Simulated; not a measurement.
Take the following structure.

```
CELL_PARAMETERS angstrom
4.12521 0.00000 0.00000
-2.06261 3.57254 0.00000
0.00000 0.00000 6.99952
ATOMIC_POSITIONS crystal
Cd 0.00000 0.00000 0.48454
Cd 0.33333 0.66667 0.00633
Se 0.33333 0.66667 0.63124
S 0.00000 0.00000 0.12589
```

**Describe what this structure looks like.**

The formula is Cd2SeS. The symmetry is that of P3m1 (No. 156), on a primitive hexagonal lattice. In the cell are 2 Cd, 1 Se, 1 S, which makes 1 formula unit. The Se atoms are each bonded to four Cd in a tetrahedral arrangement at 2.59 to 2.63 Å. Each S atom is coordinated by four Cd in a tetrahedral arrangement at 2.51 to 2.52 Å. Cd takes two kinds of site: 1a with three Se and one S in a tetrahedral arrangement (2.59 Å to Se, 2.51 Å to S); 1b with three S and one Se in a tetrahedral arrangement (2.52 Å to S, 2.63 Å to Se). The bonds build a three-dimensional framework.

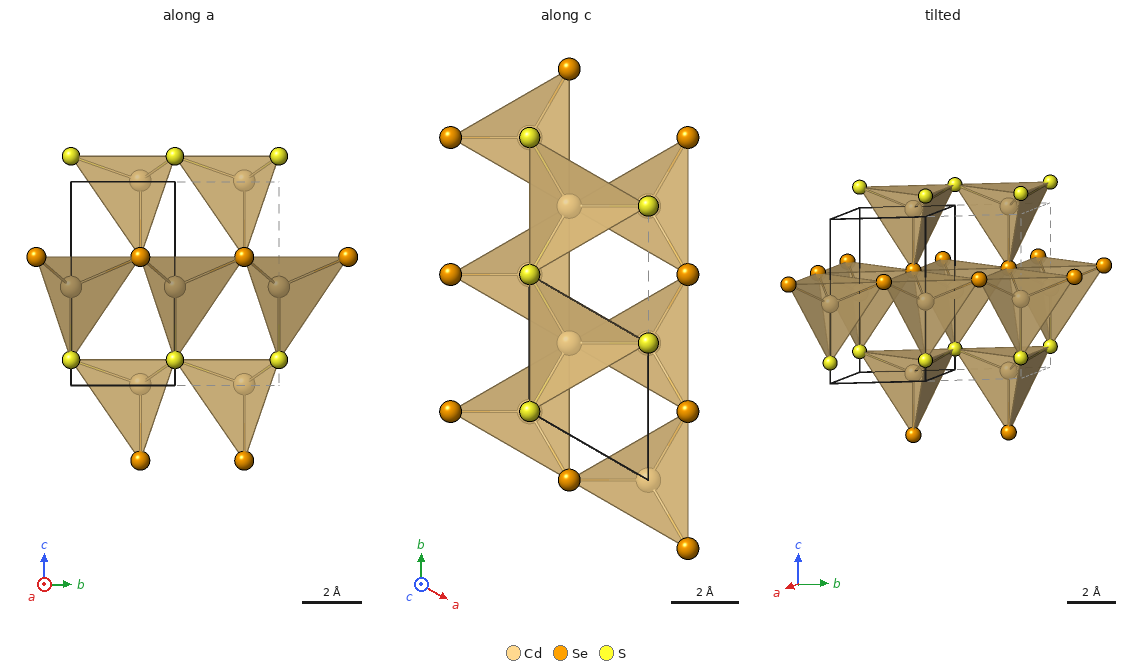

Structure drawing (polyhedral), viewed along the a axis, along the c axis and slightly off an axis. One conventional unit cell is drawn solid; the view covers 1×2×1 cells. Some atoms of the next cells are drawn as well.

The initial geometry was a structure listed in the Materials Project. It was relaxed with DFT PBEsol, scalar-relativistic, plane waves, PAW under a constraint or pressure on the cell, so some stress remains.

Cost: the PBEsol cell relaxation behind this (4 atoms in its input) took 46 s of wall time on one thread of Arm Neoverse V2, with a peak memory of 0.39 GiB. The command was `dft run input.yaml --threads 1 --pin off --max-ram 2560MiB --backend cpu --events-out ev --progress --plain --runs-dir out`. The host was shared with other jobs. The program was a development build.
